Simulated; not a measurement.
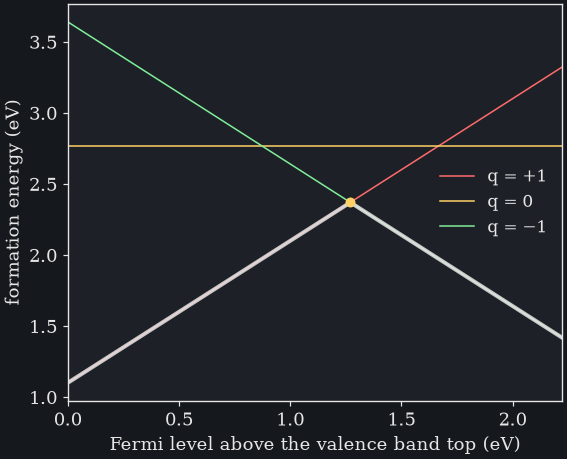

Plotted: formation energy of each charge state against the Fermi level for interstitial (added H) in SiC. The thick line follows the lowest charge state; the axis spans the host's computed gap.

The given structure:
```
CELL_PARAMETERS angstrom
3.09410 0.00000 0.00000
-1.54710 2.67960 0.00000
0.00000 0.00000 10.12930
ATOMIC_POSITIONS crystal
Si 0.66667 0.33333 0.93780
Si 0.33333 0.66667 0.43780
Si 0.00000 0.00000 0.68790
Si 0.00000 0.00000 0.18790
C 0.66667 0.33333 0.74980
C 0.33333 0.66667 0.24980
C 0.00000 0.00000 0.50040
C 0.00000 0.00000 0.00040
```

Computed with an electronic-structure code: charge states of a point defect in a periodic supercell, each relaxed, energies over the elements' standard states with the Fermi level at the host's valence band top, point-charge and potential alignment terms added, no band filling term, levels over that top; plane waves with PAW datasets; energies extrapolated to zero smearing. Level: PBE, allowed.

| setting | value |
| --- | --- |
| host atoms in supercell | 32 |
| wave cutoff | 420 eV |
| k mesh | 2×2×2 |
| occupations | Gaussian |
| smearing width | 0.01 eV |
| k shift | (0, 0, 0) (mesh steps) |
| start displacement | 0.06 Å |
| defect kind | interstitial |
| added element | H |
| defect place | (0.3125, 0.625, 0.8409) (fraction of the host cell vector) |
| host gap | 2.224 eV |
| static dielectric xx yy zz | (10.34, 10.34, 11.03) |

Question: Where do the charge transition levels lie?

Answer: The stable charge changes at 1.27 eV (+1/−1) above the valence band top.

Question: Which charge is stable in p-type, intrinsic and n-type conditions?

Answer: Of the charges run, the lowest is +1 at the valence band top, +1 at mid-gap and −1 at the conduction band bottom, 2.22 eV higher.

Question: Is any charge state skipped?

Answer: Charge 0 is never the lowest although its neighbours on both sides are, a negative-U behaviour.

Question: What is the formation energy at mid-gap?

Answer: With the Fermi level at mid-gap the formation energy is 2.2 eV against the elements' standard states.

Caveats: charged cell in a neutralising background; coarse k mesh; fractional moment from partly filled bands; narrow smearing for a metal; random start near the defect, other minima possible; small supercell.

Wall times: PBE single point (32 atoms), 1.5 s on 4 threads of Intel Xeon at 2.6 GHz (Ice Lake); PBE relaxation (3 runs, 33 atoms), 28 s to 2 min each on 4 threads of Arm Neoverse V1. Launch command: `dft run input.yaml --threads 4 --pin off --max-ram 10240MiB --backend cpu --events-out ev --progress --plain --runs-dir out`. This isn't a like-for-like benchmark. The machines were shared, and the program was a development build.
